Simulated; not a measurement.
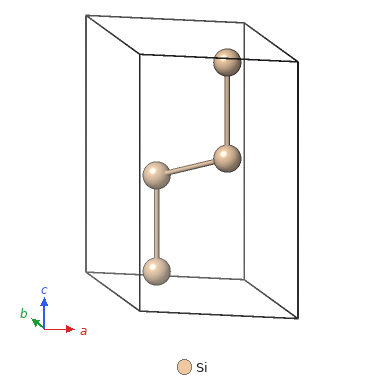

System: substitution (removed Si, added C) in Si. The picture shows the cell.

Structure:
```
CELL_PARAMETERS angstrom
3.85130 0.00000 0.00000
-1.92560 3.33530 0.00000
0.00000 0.00000 6.36500
ATOMIC_POSITIONS crystal
Si 0.33333 0.66667 0.06290
Si 0.66667 0.33333 0.56290
Si 0.33333 0.66667 0.43710
Si 0.66667 0.33333 0.93710
```

Calculation: charge states of a point defect in a periodic supercell, each relaxed, energies over the elements' standard states with the Fermi level at the host's valence band top, point-charge and potential alignment terms added, no band filling term, levels over that top; plane waves with PAW datasets; energies extrapolated to zero smearing. Level: PBE, allowed.

- host atoms in supercell: 48
- wave cutoff: 420 eV
- k mesh: 2×2×2
- occupations: Gaussian
- smearing width: 0.02 eV
- k shift: (0.5, 0.5, 0.5) (mesh steps)
- start displacement: 0 Å
- defect kind: substitution
- removed element: Si
- added element: C
- defect place: (0.3333, 0.6667, 0.0629) (fraction of the host cell vector)
- host gap: 0.451 eV
- static dielectric xx yy zz: (12.62, 12.62, 13.71)

Describe the result: the formation energy of each charge state against the Fermi level.

Charge 0 is the lowest at every Fermi level in the gap, so no transition level lies inside it. The lowest state is 0 at the valence band top, 0 at mid-gap and 0 at the conduction band bottom, 0.45 eV higher. With the Fermi level at mid-gap the formation energy is 1.5 eV against the elements' standard states.

| charge | formation energy with the Fermi level at the valence band top (eV) |
| --- | --- |
| +1 | 1.92 |
| 0 | 1.53 |
| −1 | 2.25 |

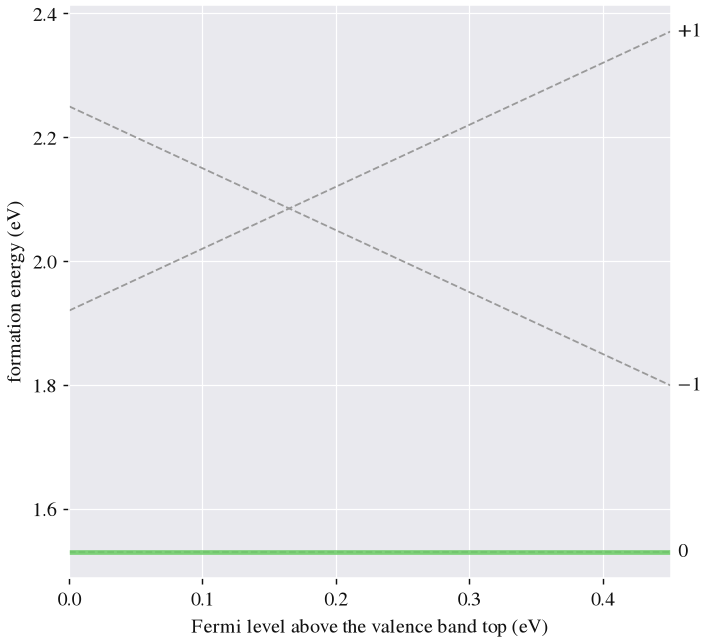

The thick line follows the lowest charge state; the axis spans the host's computed gap.

Limits of the calculation: a crossing between the sampled k points may be missed; bands overlap; charged cell in a neutralising background; coarse k mesh; fractional moment from partly filled bands; narrow smearing for a metal; small supercell; starting moments lost; symmetry that the supercell leaves at the site kept.

Wall-clock times with 48 atoms in the input: PBE single point, 7.5 s; PBE relaxation (3 runs), 88 s to 2.2 min each. They ran on 4 threads of Arm Neoverse V1. Launch command: `dft run input.yaml --threads 4 --pin off --max-ram 6144MiB --backend cpu --events-out ev --progress --plain --runs-dir out`. This isn't a like-for-like benchmark. The machines were shared, so the times are rough. The program was a development build.
